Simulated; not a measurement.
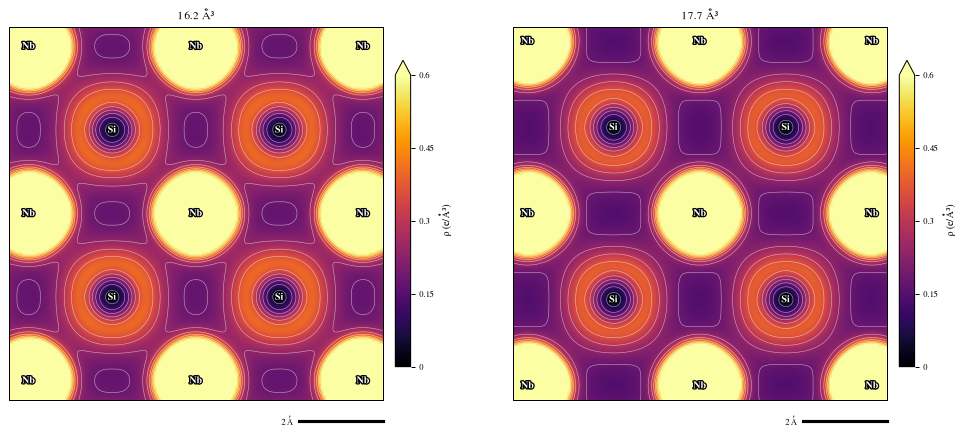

Nb3Si. The valence charge density (pseudo) of cells scaled evenly to different volumes (given per atom above each panel), on the (100) plane of each (indices in the axes of the cell below), at one length scale and on one colour scale.

Computed without spin polarisation.

Level of theory: DFT r2SCAN, scalar-relativistic, plane waves, PAW.

Core electrons are frozen (PAW), and the valence fields are smoothed inside the atomic spheres.

The largest cell:

```
Nb Si
1.0
     4.13944    0.00000    0.00000
     0.00000    4.13944    0.00000
     0.00000    0.00000    4.13944
Nb Si
3 1
Direct
  0.00000 0.50000 0.50000
  0.50000 0.00000 0.50000
  0.50000 0.50000 0.00000
  0.00000 0.00000 0.00000
```

| volume (Å³/atom) | Nb–Si contact in the plane (Å) | ρ at its midpoint (e/Å³) | pressure (GPa) | 
| --- | --- | --- | --- |
| 16.23 | 2.842 | 0.257 | 5.9 | 
| 16.73 | 2.871 | ? | ? | 
| 17.73 | 2.927 | 0.227 | −9.5 | 

What values belong in the row with question marks?

Over the known rows ln ρ falls by 1.46 per Å of Nb–Si distance (the line through the two), which gives 0.246 e/Å³ at 2.871 Å; the calculation gives 0.246 e/Å³. For the pressure, a straight line in volume between the neighbouring rows gives 0.8 GPa; the calculation gives 0.0, lower because pressure rises ever faster on compression.

Timing: 3 timed runs behind this (r2SCAN single point; inputs of 4 atoms) took 15 to 51 s of wall time each, on one thread of Arm Neoverse V1. Launch command: `dft run input.yaml --threads 1 --pin off --max-ram 2560MiB --backend cpu --events-out ev --progress --plain --runs-dir out`. The hosts were shared, so the times are rough. The program was a development build.
